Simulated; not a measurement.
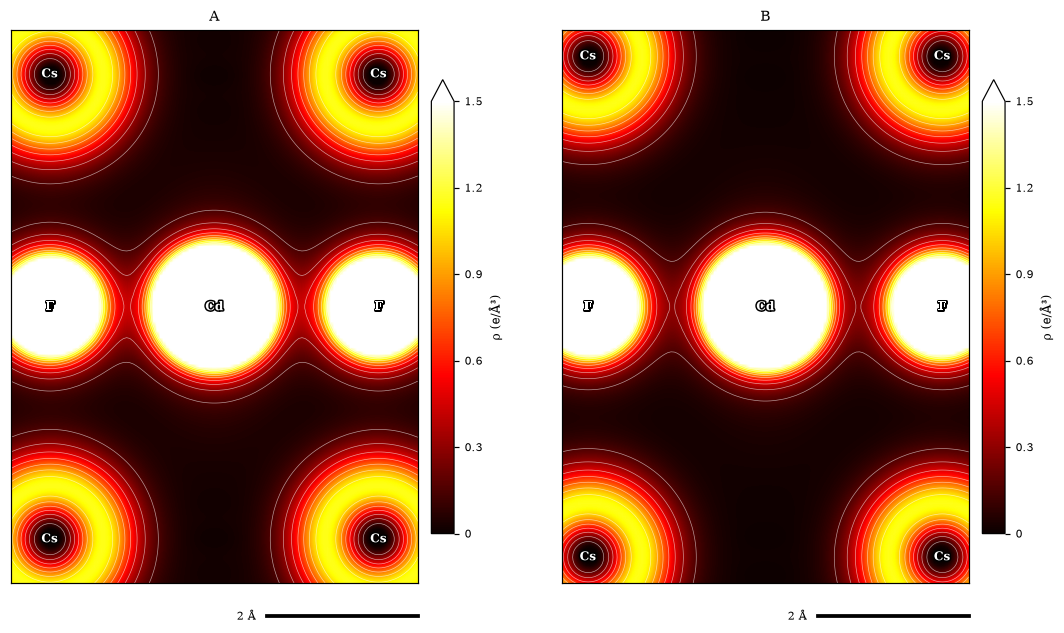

CsCdF3. The valence electron density of two cells that differ in size, on the (101̄) plane of each (indices in the axes of the calculation cell), at one length scale and on one colour scale: B has 20.8 Å³ an atom and A 16.6.

These are results of DFT PBE, scalar-relativistic, plane waves, PAW, not measurements.

Core electrons are frozen (PAW), and the valence fields are smoothed inside the atomic spheres.

The larger cell:

```
Cs Cd F
1.0
     4.70014    0.00000    0.00000
     0.00000    4.70014    0.00000
     0.00000    0.00000    4.70014
Cs Cd F
1 1 3
Direct
  0.00000 0.00000 0.00000
  0.50000 0.50000 0.50000
  0.00000 0.50000 0.50000
  0.50000 0.00000 0.50000
  0.50000 0.50000 0.00000
```

The smaller cell: a = 4.363 Å, b = 4.363 Å, c = 4.363 Å, α = 90.00°, β = 90.00°, γ = 90.00°.

Question: What does the compression do to the bonding and the properties?

Answer: From the larger cell to the smaller, Cs–F goes from 3.32 to 3.09 Å, and the density at its midpoint from 0.07 to 0.11 e/Å³; Cd–F goes from 2.35 to 2.18 Å, and the density at its midpoint from 0.31 to 0.46 e/Å³; the pressure goes from −4.0 to 9 GPa; the Kohn–Sham gap goes from 3.1 eV to 3.5 eV.

Of two timed runs behind this (PBE single point; inputs of 5 atoms), the shorter took 3.5 s of wall time and the longer 4.1 s, on 2 threads of Arm Neoverse N1. Launch command: `dft run input.yaml --threads 2 --pin off --max-ram 5120MiB --backend cpu --events-out ev --progress --plain --runs-dir out`. The hosts were shared, and the program was a development build.
